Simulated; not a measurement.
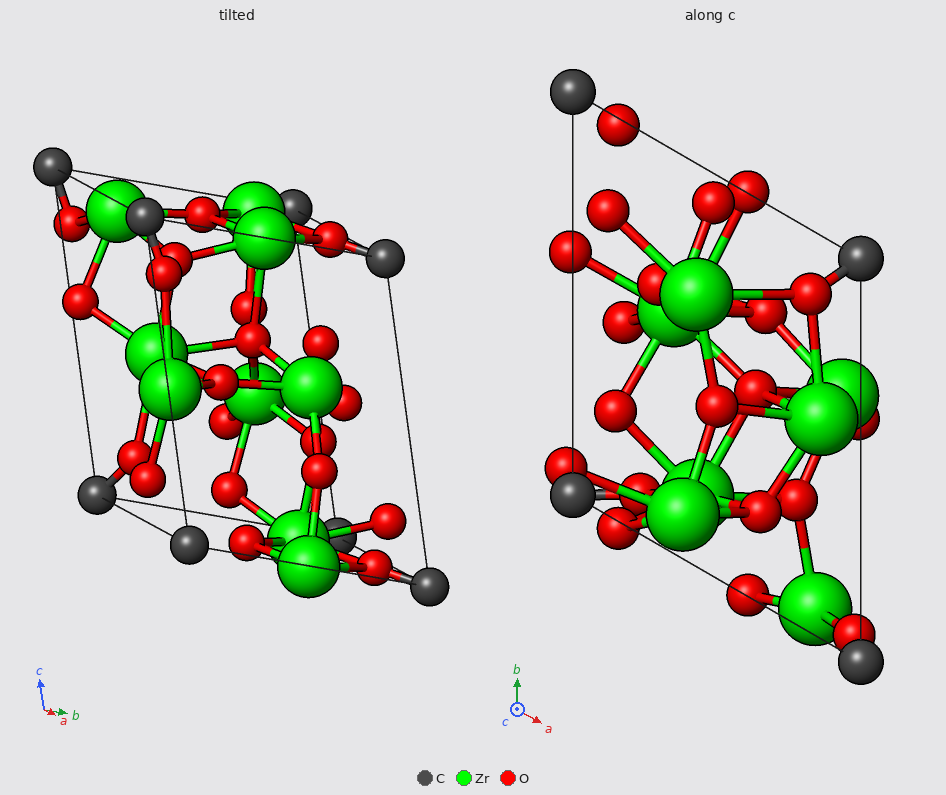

Crystal structure, ball-and-stick style, seen slightly off an axis and along the c axis. The lines enclose the simulation cell; boundary atoms appear with their images. Cell: a = 6.728 Å, b = 7.311 Å, c = 7.311 Å, α = 90.92°, β = 116.26°, γ = 116.26°.

- The material is Zr$_{7}$CO$_{16}$.
- The structure is triclinic, space group P1.
- One cell contains 7 Zr, 1 C, 16 O, 24 atoms in all.
- C is linked to three O in a distorted trigonal planar arrangement at about 1.3 Å. Each Zr has seven O at about 2.0 to 2.5 Å. Some metal-metal contacts may not be counted.
- The bonds build a three-dimensional framework.

The model was built from a structure listed in the Materials Project, repeated into a supercell with a point defect put in. The atoms were relaxed in a fixed cell with the program, DFT PBEsol, scalar-relativistic, plane waves, PAW.

Timing: the PBEsol relaxation behind this (24 atoms in its input) took 66 s of wall time on 8 threads of Arm Neoverse V1, with a peak memory of 0.94 GiB. The host was shared, and the program was a development build.
